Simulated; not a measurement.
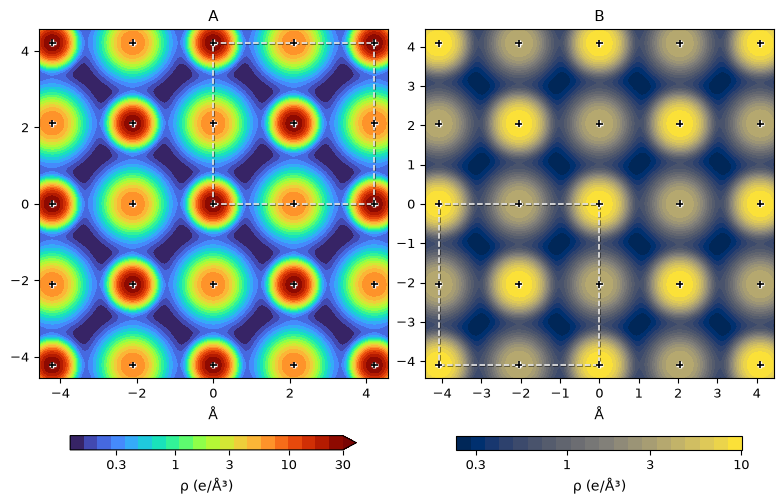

The valence charge density (pseudo) of 2 systems, each on a plane through atoms (crosses mark nuclei in the plane).

Computed with an electronic-structure code, DFT PBEsol, scalar-relativistic, plane waves, PAW.

System 1: TiN, the (010) plane of the conventional cell. Space group Fm-3m; a cell that goes back to a database of computed crystals (as listed there, or changed since), not necessarily the ambient phase; computed pressure about 30 GPa in this cell; computed without spin polarisation.

```yaml
crystal:
  lattice:
    - [4.08821, 0.00000, 0.00000]
    - [0.00000, 4.08821, 0.00000]
    - [0.00000, 0.00000, 4.08821]
  atoms:
    - { symbol: Ti, position: [0.00000, 0.00000, 0.00000] }
    - { symbol: Ti, position: [0.50000, 0.50000, 0.00000] }
    - { symbol: Ti, position: [0.50000, 0.00000, 0.50000] }
    - { symbol: Ti, position: [0.00000, 0.50000, 0.50000] }
    - { symbol: N, position: [0.50000, 0.00000, 0.00000] }
    - { symbol: N, position: [0.00000, 0.50000, 0.00000] }
    - { symbol: N, position: [0.00000, 0.00000, 0.50000] }
    - { symbol: N, position: [0.50000, 0.50000, 0.50000] }
```

System 2: MgO, the (100) plane of the conventional cell. Space group Fm-3m.

```
Mg O
1.0
     4.21421    0.00000    0.00000
     0.00000    4.21421    0.00000
     0.00000    0.00000    4.21421
Mg O
4 4
Direct
  0.00000 0.00000 0.00000
  0.50000 0.50000 0.00000
  0.50000 0.00000 0.50000
  0.00000 0.50000 0.50000
  0.50000 0.00000 0.00000
  0.00000 0.50000 0.00000
  0.00000 0.00000 0.50000
  0.50000 0.50000 0.50000
```

Which map belongs to which system?

Panel A is system 2, MgO: the plane holds Mg and O. Mg–O (2.11 Å): the density is about 0.34 e/Å³ at the midpoint. Panel B is system 1, TiN: the plane holds Ti and N. Ti–N (2.04 Å): ρ is about 0.6 e/Å³ halfway.

Timing: of two timed runs behind this (inputs of 2 atoms), the shorter needed 5.5 s of wall time and the longer 16 s, on one thread of AMD EPYC (Zen 3) or Intel Xeon 6975P-C (Granite Rapids). Of these: PBEsol cell relaxation, 16 s. Launch command of the longer: `dft run input.yaml --threads 1 --pin off --max-ram 3072MiB --backend cpu --events-out ev --progress --plain --runs-dir out`. The hosts were shared, and the program was a development build.
